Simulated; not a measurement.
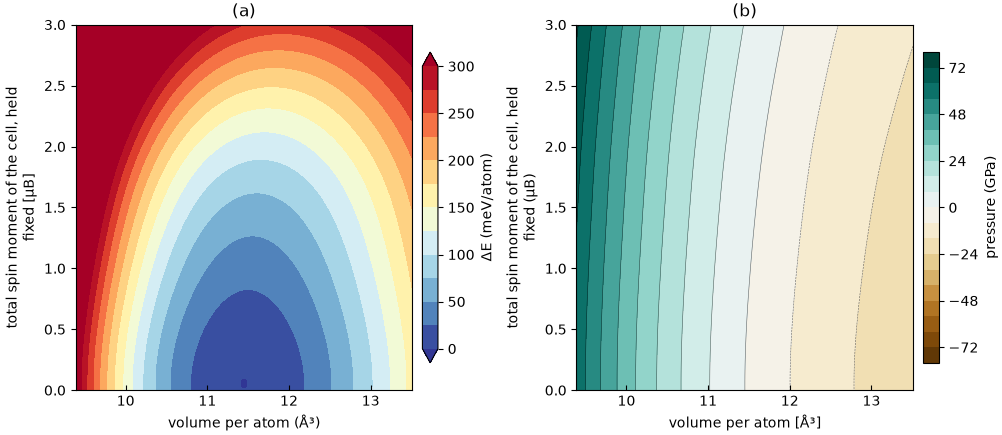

Ni3Ge (Pm-3m, No. 221; 4 atoms in the cell). The energy is mapped over volume and a fixed ferromagnetic moment. Coordinates scanned: (1) volume per atom; (2) total spin moment of the cell, held fixed. Nothing is relaxed (shape and fractional coordinates fixed). The scan uses a 9 × 11 grid. Points are written as (first, second). All energies are given in meV/atom relative to the lowest grid point. The moment is held fixed and parallel; antiferromagnetic orders weren't tried. Computed with an electronic-structure code, DFT PBE, scalar-relativistic, plane waves, PAW. Settings: cutoff 520 eV, k-mesh 12×12×12, gaussian smearing 0.15 eV.

Panel (a) is the energy and panel (b) the computed pressure on the same grid.

Drawn: filled contours, one colour for all values above the top of the scale. Between grid points the surface is interpolated.

How does the pressure vary over the map, and what is it at the lowest grid point?

Answer. It runs from −21 GPa at (13.51 Å³, 0.0 μB) to 73 GPa at (9.39 Å³, 3.0 μB). At the lowest grid point, (11.45 Å³, 0.0 μB), it is 0 GPa. That point lies on the edge of the scan.

| second ↓, first → | 9.39 | 9.90 | 10.42 | 10.93 | 11.45 | 11.96 | 12.48 | 12.99 | 13.51 |
| --- | --- | --- | --- | --- | --- | --- | --- | --- | --- |
| 3.0 | 73 | 50 | 32 | 18 | 8 | 0 | −7 | −12 | −15 |
| 2.7 | 71 | 48 | 30 | 17 | 6 | −2 | −8 | −13 | −16 |
| 2.4 | 69 | 46 | 29 | 15 | 5 | −3 | −9 | −14 | −17 |
| 2.1 | 67 | 45 | 27 | 14 | 4 | −4 | −10 | −15 | −18 |
| 1.8 | 66 | 43 | 26 | 13 | 3 | −5 | −11 | −15 | −19 |
| 1.5 | 65 | 42 | 25 | 12 | 2 | −5 | −11 | −16 | −19 |
| 1.2 | 64 | 41 | 25 | 12 | 2 | −6 | −12 | −16 | −20 |
| 0.9 | 63 | 41 | 24 | 11 | 1 | −7 | −12 | −17 | −20 |
| 0.6 | 62 | 40 | 23 | 10 | 0 | −7 | −13 | −17 | −21 |
| 0.3 | 61 | 39 | 23 | 10 | 0 | −7 | −13 | −18 | −21 |
| 0.0 | 61 | 39 | 23 | 10 | 0 | −7 | −13 | −18 | −21 |

Time and hardware: the run behind this (4 atoms in its input) took 11 min (wall time) on 4 threads of Intel Xeon Platinum 8488C (Sapphire Rapids). The command was `dft run input.yaml --threads 4 --pin off --max-ram 8192MiB --backend cpu --events-out ev --progress --plain --runs-dir out`. The host was shared, and the program was a development build.
